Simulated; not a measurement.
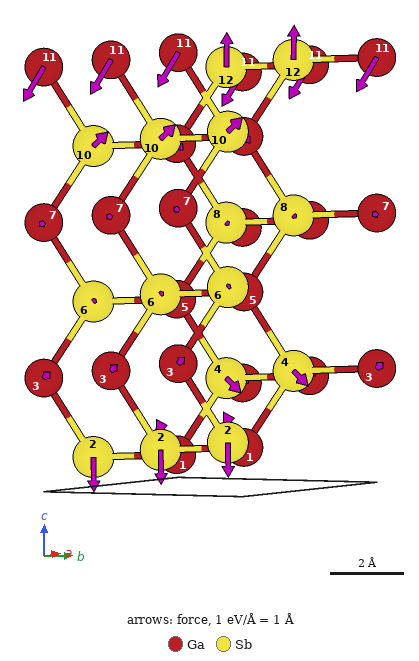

Starting geometry of a slab of composition GaSb (cut from the F-43m phase) with the computed forces as purple arrows. Style: ball-and-stick. Shown: the 2 × 1 repeat of the cell, outlined in the plane, without the vacuum, from a free direction.

Case: (1 1 0) slab, atoms relaxed. The slab is the (1 1 0) face of GaSb.

All numbers below come from an electronic-structure code, DFT PBEsol, scalar-relativistic, plane waves, PAW. Set-up: plane-wave cutoff 420 eV; k-point mesh 8 × 6 × 1; occupations gaussian; smearing width 0.1 eV; no spin polarisation; dipole correction; atoms relaxed in a fixed cell; force threshold 0.02 eV/Å; at most 60 steps.

### Is this structure relaxed? If not, where do the atoms go?

It isn't relaxed: the largest force vector, on Ga atoms, is 1.18 eV/Å. The final displacements follow the starting forces only in part (cosine between the two patterns 0.84). The largest moves relative to the layer's centre, 0.64 Å, are those of Ga atoms. By element the largest moves are Ga 0.64 Å, Sb 0.29 Å. The cell doesn't change. Near-neighbour distances that change, for instance: Ga–Sb 2.646 → 2.622 Å, Ga–Sb 2.646 → 2.667 Å. Bond angles that change, for instance: Ga–Sb–Ga 109.5° → 88.1°, Ga–Sb–Ga 109.5° → 94.2°, Sb–Ga–Sb 109.5° → 124.5°. Over 5 geometry steps the energy falls by 1.249 eV per cell of the calculation. The largest force component goes from 0.99 to 0.011 eV/Å. The run took 16 min on 1 thread of Intel(R) Xeon(R) Platinum 8259CL CPU @ 2.50GHz (Skylake/Cascade Lake) (shared host), peak memory 1.5 GiB.
